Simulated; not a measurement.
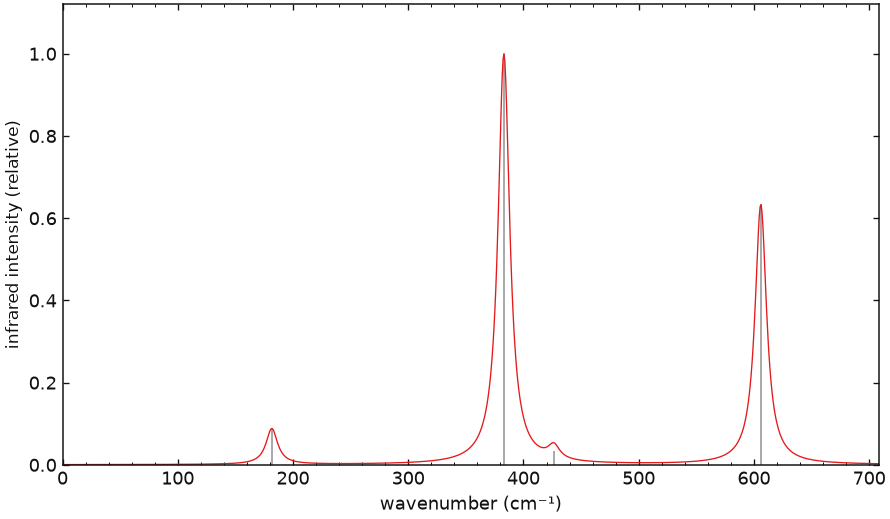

The figure shows the infrared spectrum of the zone-centre phonons. Lines are broadened by Lorentzians of 12 cm⁻¹ full width; the spectrum is scaled to its strongest line. These are zero-field (TO) frequencies; inactive modes don't show.

Calculation: perturbation theory at the zone centre of a relaxed insulator, optical modes (intensities summed over a level), dielectric tensors and Born charges, a negative frequency is imaginary, spin-unpolarised plane waves. Level: PBEsol.

> For which of these solids was it computed?
A. Mg₂SnO₄, Fd-3m (No. 227), 11.3 Å³/atom
B. Zr₃N₄, I-43d (No. 220), 10.8 Å³/atom
C. TiO₂, I4/m (No. 87), 11.8 Å³/atom

A, Mg₂SnO₄: strongest line at 383.0, highest clear line at 606.0 cm⁻¹. The others give: Zr₃N₄, strongest line at 362.0, highest clear line at 403.0 cm⁻¹; TiO₂, strongest line at 815.6, highest clear line at 815.6 cm⁻¹.

For Mg₂SnO₄, limits of the calculation: empty bands loosely converged; response not fully shown to be converged on the k mesh; reference bands not vouched for.

For TiO₂, limits of the calculation: empty bands loosely converged; response not fully shown to be converged on the k mesh; reference bands not vouched for.

For Zr₃N₄, limits of the calculation: empty bands loosely converged; response not fully shown to be converged on the k mesh; reference bands not vouched for.

Time and hardware: 3 timed runs behind this (PBEsol phonon) took 57 s to 2 min of wall time each, on one NVIDIA H100 GPU, with 2 threads of AMD EPYC 7R13 (Zen 3). The hosts were shared, so the times are rough. The program was a development build.
